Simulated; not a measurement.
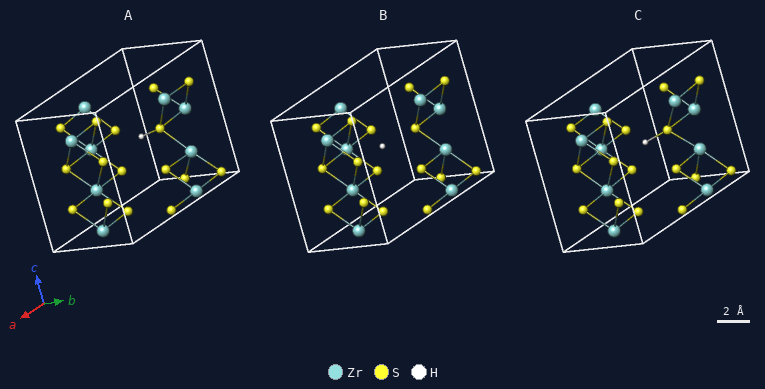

3 geometries from one relaxation of a defect cell of composition Zr8HS16 (cell charge −1), in shuffled order. A ball-and-stick model of the cell of the calculation (origin shifted), seen from a free direction.

Case: H interstitial, charge -1, atoms relaxed.

All numbers below come from DFT PBE, scalar-relativistic, plane waves, PAW. (plane-wave cutoff 420 eV; k-point mesh 2 × 2 × 2; occupations gaussian; smearing width 0.02 eV; mesh shifted by (0.5, 0.5, 0.5); no spin polarisation; atoms relaxed in a fixed cell; force threshold 0.02 eV/Å; at most 60 steps)

Order the frames from highest to lowest energy.

B, C, A. They are steps 0, 3, 11, at +1.705 eV per cell of the calculation, +0.663 eV per cell of the calculation relative to the last. The H atom moves most: 1.11 Å along [−3 3 1]. Largest moves by element: H 1.11 Å, Zr 0.14 Å, S 0.09 Å. The cell doesn't change. Near-neighbour distances that change, for instance: H–S 2.482 → 1.361 Å, S–Zr 2.574 → 2.690 Å, S–Zr 2.574 → 2.505 Å, S–Zr 2.574 → 2.625 Å. New near contacts form, among them: H–S (2.48 → 1.36 Å). Among the angles between lasting bonds that change: S–Zr–S 180.0° → 173.5°, S–Zr–S 180.0° → 173.6°, Zr–S–Zr 91.4° → 97.7°. The energy falls by 1.705 eV per cell of the calculation in 10 accepted moves (11 points after the start). The largest force component goes from 0.68 to 0.015 eV/Å. The line search rejected the trial step at point 9 of the run, counted from 0. Cost: 69 s on 4 threads of Intel(R) Xeon(R) 6975P-C (Granite Rapids), with other jobs on the host, peak memory 1.8 GiB.

Limits of the set-up: the cell is charged, on a uniform background, and energies carry no finite-size correction.
